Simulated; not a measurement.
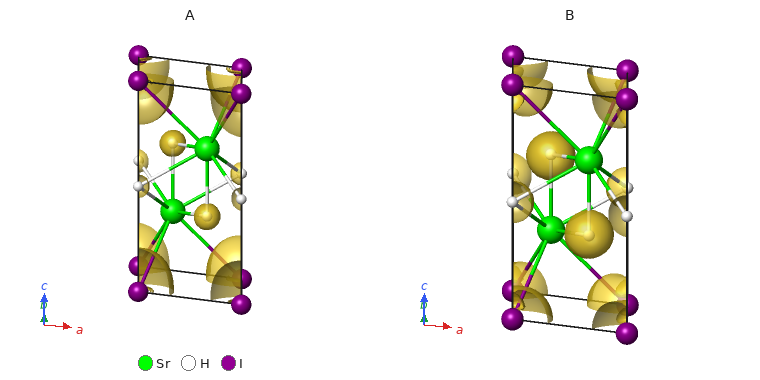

Sr2H3I: densities of the states in two energy windows, as isosurfaces (each at a level of its own) in the conventional cell.

Space group P-3m1. Spin-orbit coupling, left out here, splits and shifts the levels of such heavy elements, by tenths of an eV up to several eV. The cell comes from a database of computed structures, not from a measurement.

The calculation used DFT PBE, scalar-relativistic, plane waves, PAW.

Core electrons are frozen (PAW), so the fields are smoothed inside the atomic spheres.

**The windows, about the valence-band maximum, are −5.7 to −3.8 eV and −3.8 to −1.9 eV. Which panel shows which?**

Panel A: −5.7 to −3.8 eV, the lower third of the upper valence band, mainly I 5p (65 %), H 1s (15 %) and Sr 5s (15 %).
Panel B: −3.8 to −1.9 eV, the middle third of the upper valence band, mainly H 1s (50 %) and I 5p (45 %).
The characters are Löwdin shares on a minimal set of atomic orbitals.

Time and hardware: of two timed runs behind this (inputs of 6 atoms), the shorter took 8 s of wall time and the longer 28 s, on 2 threads of Arm Neoverse N1. The hosts were shared, so the times are rough. The program was a development build.
